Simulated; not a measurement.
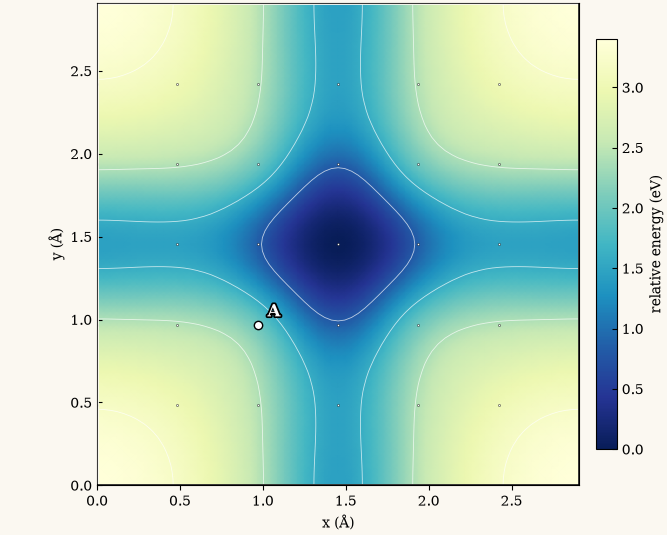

O on a Ti(100) slab cut from the Fm-3m phase, its upper half relaxed before the scan (3 atoms of substrate and one adsorbate in a 1 × 1 cell). O is moved over the surface cell; relaxed at each place: the height of the adsorbate's atoms; substrate rigid; the origin of the map has the adsorbate above Ti3. Places are given modulo a cell vector. The map is drawn in real space over the plane of the surface. Grid: 6 × 6 points; 10 points were computed and 26 follow by symmetry. Energies: eV, counted from the lowest grid point. With one adsorbate in each 1 × 1 cell, its nearest image is 2.9 Å away, so neighbouring adsorbates interact. The runs have no spin polarisation; a magnetic state may lie lower. Computed with DFT PBE, scalar-relativistic, plane waves, PAW. Settings: cutoff 420 eV, k-mesh 9×9×1, gaussian smearing 0.1 eV, no spin polarisation.

The picture shows a smooth colour map with a few white contour lines, dots at the grid points, the outline of one cell of the plane, the point A. Between grid points the surface is interpolated.

> Is A at rest? If not, where is it pushed?

A, at (2/6, 2/6) of the cell vectors, is not a stationary point. The computed force is 3.1 eV/Å in the plane, pointing up and right in the picture (components 2.2 and 2.2 eV/Å).

The run behind this (4 atoms in its input) took 8.6 min of wall time on one thread of AMD EPYC 7R43 (Zen 3). Launch command: `dft run input.yaml --threads 1 --pin off --max-ram 3072MiB --backend cpu --events-out ev --progress --plain --runs-dir out`. The host was shared, so the time is rough. The program was a development build.
